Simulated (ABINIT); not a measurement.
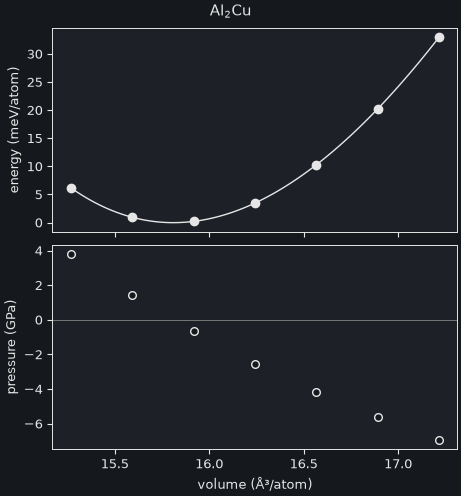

The plot gives the computed energy and pressure against volume for Al₂Cu, space group P4/mmm (No. 123).

The given structure:
```cif
data_structure
_symmetry_space_group_name_H-M 'P 1'
_symmetry_Int_Tables_number 1
_cell_length_a 4.1052
_cell_length_b 4.1052
_cell_length_c 2.8913
_cell_angle_alpha 90.000
_cell_angle_beta 90.000
_cell_angle_gamma 90.000
_cell_volume 48.73
loop_
_atom_site_label
_atom_site_type_symbol
_atom_site_fract_x
_atom_site_fract_y
_atom_site_fract_z
_atom_site_occupancy
Cu1 Cu 0.00000 0.00000 0.00000 1
Al1 Al 0.00000 0.50000 0.50000 1
Al2 Al 0.50000 0.00000 0.50000 1
```

Calculation (ABINIT 10.8.3): plane-wave DFT, no spin polarisation; energies at scaled volumes of the given cell, shape and fractions fixed, counted from the fit's minimum, third-order Birch-Murnaghan fit. Level: PBEsol.

```tsv
setting	value
k mesh	7×7×9
occupations	Fermi–Dirac
smearing width	0.05 eV
potentials	PseudoDojo NC SR PBEsol v0.4.1 standard
wave cutoff	1252 eV
```

Question: What equilibrium volume and bulk modulus follow from the curve?

Answer: A third-order Birch–Murnaghan fit gives V0 = 15.81 Å³/atom, B0 = 99.6 GPa and B′ = 4.8.

Question: Read off the course of the pressure.

Answer: It falls from 3.78 GPa at volume 15.27 Å³/atom to −6.93 GPa at 17.22 Å³/atom, and changes sign near 15.81 Å³/atom.

Keep in mind: pressures at fixed basis lie under the slope of the energies; the atomic fractions, and in a volume scan the shape, are frozen while scaling, which makes layered, chain and framework solids too stiff.

Timing: the PBEsol equation of state behind this (3 atoms in its input) took 18 min of wall time on one thread of Arm Neoverse V1. The command was `abinit run.abi > log 2>&1`. The host was shared with other jobs.
